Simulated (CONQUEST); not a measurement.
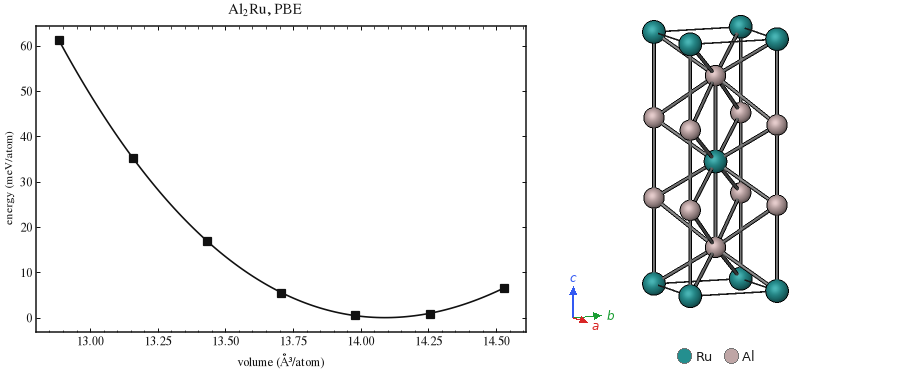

The picture above shows the energy against volume for Al₂Ru, space group I4/mmm (No. 139). The conventional cell is drawn beside the plot.

Structure:
```yaml
crystal:
  lattice:
    - [3.12084, 0.00000, 0.00000]
    - [0.00000, 3.12084, 0.00000]
    - [0.00000, 0.00000, 8.44361]
  atoms:
    - { symbol: Ru, position: [0.00000, 0.00000, 0.00000] }
    - { symbol: Ru, position: [0.50000, 0.50000, 0.50000] }
    - { symbol: Al, position: [0.00000, 0.00000, 0.34080] }
    - { symbol: Al, position: [0.50000, 0.50000, 0.84080] }
    - { symbol: Al, position: [0.00000, 0.00000, 0.65920] }
    - { symbol: Al, position: [0.50000, 0.50000, 0.15920] }
```

How it was computed, with CONQUEST 1.3: DFT in numerical atomic orbitals with pseudopotentials, no spin polarisation; energies at scaled volumes of the given cell, shape and fractions fixed, counted from the fit's minimum, third-order Birch-Murnaghan fit. Level: PBE.

- k mesh: 9×9×3
- occupations: Fermi–Dirac
- smearing width: 0.05 eV
- potentials: PseudoDojo NC PBE
- program settings: basis DZP, grid points 32,32,80

This calculation gives: equilibrium volume 14.09 Å³/atom and bulk modulus 162 GPa.

Now Ru is replaced by Os on all its sites, which gives Al₂Os in the same structure. The second calculation uses k mesh 8×8×4. What happens?

The equilibrium volume rises from 14.09 to 14.17 Å³/atom (+0.6 %) and the bulk modulus rises from 162 to 182 GPa (+12 %).

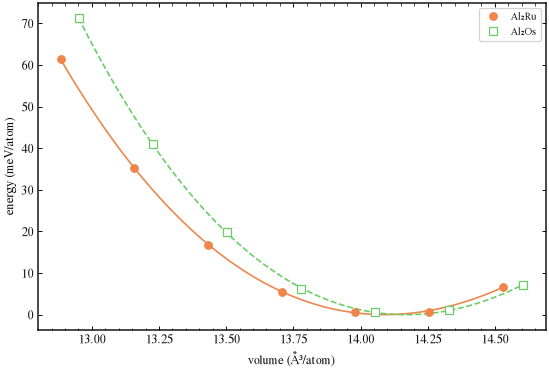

The two results together.

For both, limits of the calculation: the atomic fractions, and in a volume scan the shape, are frozen while scaling, which makes layered, chain and framework solids too stiff.

V0 and the bulk modulus come from third-order Birch–Murnaghan fits.

Of two timed runs behind this (PBE equation of state), the shorter needed 11 min of wall time and the longer 30 min, on one thread of AMD EPYC 9R45 (Zen 5) or Intel Xeon Platinum 8175M (Skylake/Cascade Lake). The hosts were shared, so the times are rough.
